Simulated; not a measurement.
**A series of single points on TaF3**

System: TaF3 (Cmmm, 4 atoms in the cell).
Method: DFT PBE, scalar-relativistic, plane waves, PAW, no spin polarisation.

The 6 runs differ only in the geometry, by a strain of the cell at fixed fractional positions. Against run 4, the strain is εxx = −0.02 η, εxy = η and εyy = −0.02 η. The structure derives from an entry of the Crystallography Open Database.

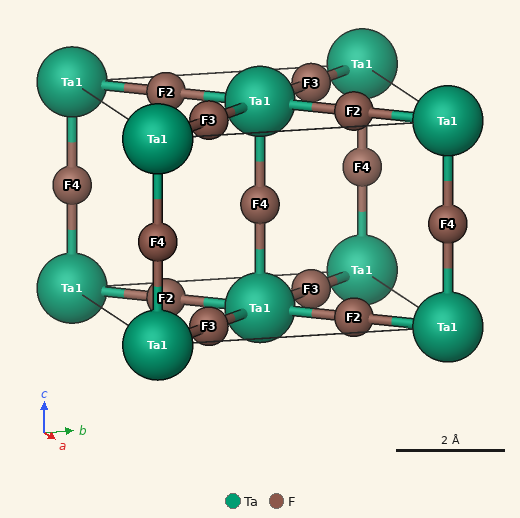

Figure 1. The structure of run 4 (ball-and-stick view of the cell 2 times as large as that of the calculation, set on its symmetry axes, seen slightly off an axis; atoms are numbered from 1 in the order of the input). An atom can appear more than once, as a periodic image.

### Input of run 4
```yaml
crystal:
  lattice:
    - [3.9012, 0.0731475, 0.0]
    - [0.0731475, 3.9012, 0.0]
    - [0.0, 0.0, 3.9012]
  atoms:
    - { symbol: Ta, position: [0.0, 0.0, 0.0] }
    - { symbol: F, position: [0.5, 0.0, 0.0] }
    - { symbol: F, position: [0.0, 0.5, 0.0] }
    - { symbol: F, position: [0.0, 0.0, 0.5] }
basis:
  ecutwfc: 420
kpoints:
  mp_grid: { grid: [12, 12, 12] }
hamiltonian:
  xc: pbe
scf:
  occupations: { method: gaussian, width: 0.15 }
output:
  forces: true
  stress: true
  eigenvalues: true
```

Command:
```bash
dft run input.yaml --threads 1 --pin off --max-ram 2560MiB --backend cpu --events-out ev --progress --plain --runs-dir out
```

Run 2 differs from it as follows:
```diff
-    - [3.9012, 0.0731475, 0.0]
-    - [0.0731475, 3.9012, 0.0]
+    - [3.9012, -0.09753, 0.0]
+    - [-0.09753, 3.9012, 0.0]
```

### Results, with one run withheld

```tsv
run	strain parameter η (%)	free energy per atom, from the lowest run given (meV)	pressure (GPa)
1	−6.8774	0.00	24.93
2	−4.3765	?	?
3	−0.6252	11.09	25.50
4	0.0000	10.11	25.45
5	1.2504	7.01	25.30
6	2.5009	2.60	25.07
```

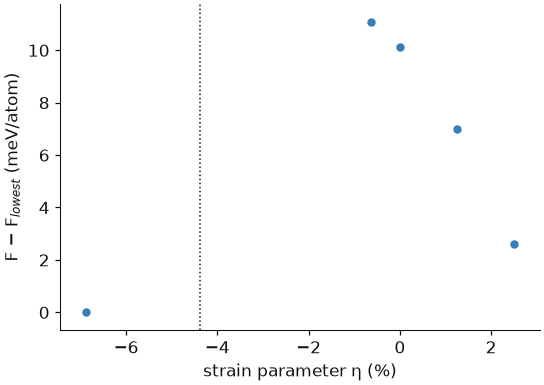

Figure 2. Free energy per atom of the runs given; the dotted line marks run 2.

Estimate the energy of run 2 from the others.

A cubic polynomial in the coordinate, fitted to the 5 runs given, misses them by at most 0.02 meV per atom. With x = η + 0.7503, it reads F = 11.26 − 1.2111 x − 0.46453 x² + 0.0053942 x³ (meV per atom). At run 2 it gives 9.29 meV per atom, and the run itself gives 8.74. The fit has no minimum inside this range. The fit misses that run by 0.55 meV per atom.

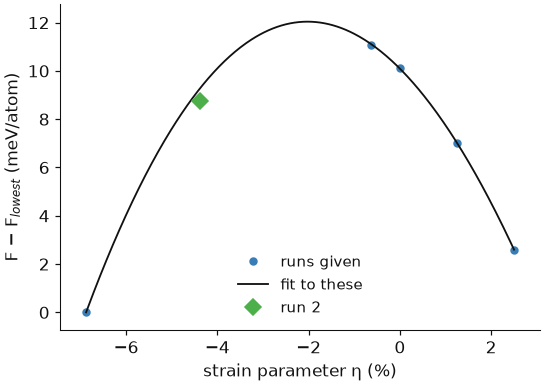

Figure 3. The fit and the withheld run.

### Output, shortened to warnings, some set-up lines, iterations and results (run 2)
```
Basis set: ecut = 420 eV, 1177 PW (Γ), exchange–correlation on 54×54×54 points (8 copies of the dense FFT grid, shifted against one another)
Symmetry: 8 space group operations
k-points: 301 of 1728
Initial density: superposition of atomic densities (neutral atoms: chi_scale 0, normalization atom), corrected by the library's trained network
[...]
SCF iter   1: F=—  HF=-12357.827775 eV  |F-HF|=—  |Δ(HF+E_count)|=         —  Δρ=2.79e-3  dr2=4.19e-3  ethr=1.77e-3  ⟨swp⟩=5.0  Hψ=29476  notcnv=0
SCF iter   2: F=—  HF=-12357.828282 eV  |F-HF|=—  |Δ(HF+E_count)|=   5.07e-4  Δρ=1.08e-3  dr2=6.40e-4  ethr=1.23e-5  ⟨swp⟩=2.5  Hψ=13440  notcnv=0
SCF iter   3: F=—  HF=-12357.828221 eV  |F-HF|=—  |Δ(HF+E_count)|=   6.12e-5  Δρ=7.72e-4  dr2=2.33e-4  ethr=1.88e-6  ⟨swp⟩=2.1  Hψ=9794  notcnv=0
SCF iter   4: F=—  HF=-12357.828170 eV  |F-HF|=—  |Δ(HF+E_count)|=   5.08e-5  Δρ=1.07e-4  dr2=5.10e-6  ethr=6.86e-7  ⟨swp⟩=2.0  Hψ=9320  notcnv=0
SCF iter   5: F=—  HF=-12357.826518 eV  |F-HF|=—  |Δ(HF+E_count)|=   1.65e-3  Δρ=4.79e-5  dr2=3.85e-7  ethr=1.50e-8  ⟨swp⟩=2.6  Hψ=11827  notcnv=0
SCF iter   6: F=-12357.826518 eV  HF=-12357.826518 eV  |F-HF|=4.06e-9  |Δ(HF+E_count)|=   2.82e-7  Δρ=6.41e-6  dr2=1.29e-8  ethr=2.94e-10  ⟨swp⟩=5.8  Hψ=26632  notcnv=0
SCF 1 converged in 6 iterations: F = -12357.826518 eV  dr2 = 1.29e-8
SCF converged after 6 iterations
Free energy (F): -12357.826518 eV
Harris-Foulkes:  -12357.826518 eV  (|F-HF|=4.06e-9)
Internal energy: -12357.795903 eV  (E = F + TS)
E sigma→0 (E₀):  -12357.811211 eV
Entropy (-TS):   -0.030615 eV (-7.654 meV/atom)
Fermi energy:    10.251782 eV
--- Per-component energies (eV) ---
  E_band       = -370.785575
  E_kinetic    = 998.304135
  E_local      = -3349.759058  (includes V_loc(G=0)·N_el)
  E_nonlocal   = 237.570989
  E_hartree    = 1284.269899
  E_xc         = -458.050576
  E_vxc        = -511.107853  (∫ρ·V_xc dr)
  E_paw        = -9001.208673  (= ΣΔE_a)
  E_vpaw       = -314.341348  (= ΣTr[D̂ρ^β])
  E_aug_tail   = 0.006071  (compensation charges beyond the density's cutoff)
  E_ewald      = -2068.928690
  E_smearing   = -0.030615  (= −TS)
  E_closure    = -0.000000  (closes the sum)
  Σ components = -12357.826518   (vs F -12357.826518, Δ=0.00e0)
--- Forces (eV/Å), atoms counted from 1 ---
  atom   1  Ta     0.00000000     0.00000000     0.00000000
  atom   2  F      0.00000000    -0.00000000     0.00000000
  atom   3  F     -0.00000000     0.00000000     0.00000000
  atom   4  F      0.00000000     0.00000000     0.00000000
  max |Σ_I F_I| component: 2.52e-29 eV/Å
--- Stress (GPa, compression-positive) ---
       25.362571      -1.971833       0.000000
       -1.971833      25.362571       0.000000
        0.000000       0.000000      25.436520
  P = ⅓ Tr σ = 25.3872 GPa (253.872 kbar)
```

Notes: Spin–orbit coupling is left out, which matters for Ta.

Timing: 6 timed runs behind this (PBE single point; inputs of 4 atoms) took 18 s of wall time each, on one thread of Arm Neoverse V2. The hosts were shared, so the times are rough. The program was a development build.
